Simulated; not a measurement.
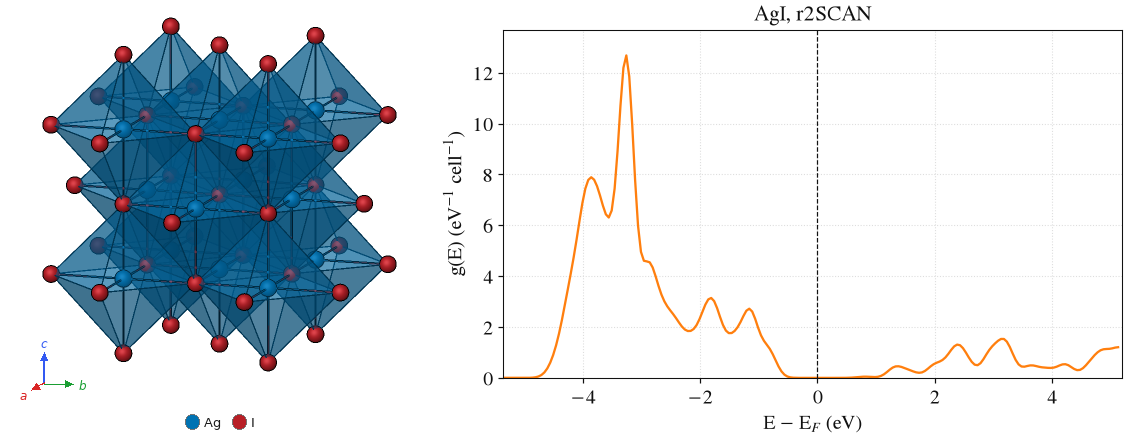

Density of states of AgI, space group Fm-3m, 2 atoms in the cell, hydrostatic strain +5.6%, beside the structure. Level of theory: DFT, r2SCAN, plane waves, PAW, no spin polarisation, 8×8×8 k mesh, 500 eV cutoff. Energies are counted from the Fermi level, put mid-gap where there is a gap. The curve is built from the levels of the k mesh with Gaussians 0.3 eV wide, which also blur the band edges.

There is a gap; over the k points computed it is 1.53 eV (indirect; the smallest direct gap is 2.46 eV). The upper group of valence states starts about 3.8 eV under the valence-band top (which lies at −0.8 eV on this axis), with a gap beneath it; it holds about 16 electrons a cell. Within the window shown, the tallest peak of the filled states lies 2.5 eV under the valence-band top, at about 13 states per eV and cell.

Spin-orbit coupling is left out, which matters for I.

Cost: the r2SCAN single point behind this (2 atoms in its input) took 4 s (wall time) on 4 threads of Arm Neoverse N1. The host was shared, so the time is rough. The program was a development build.
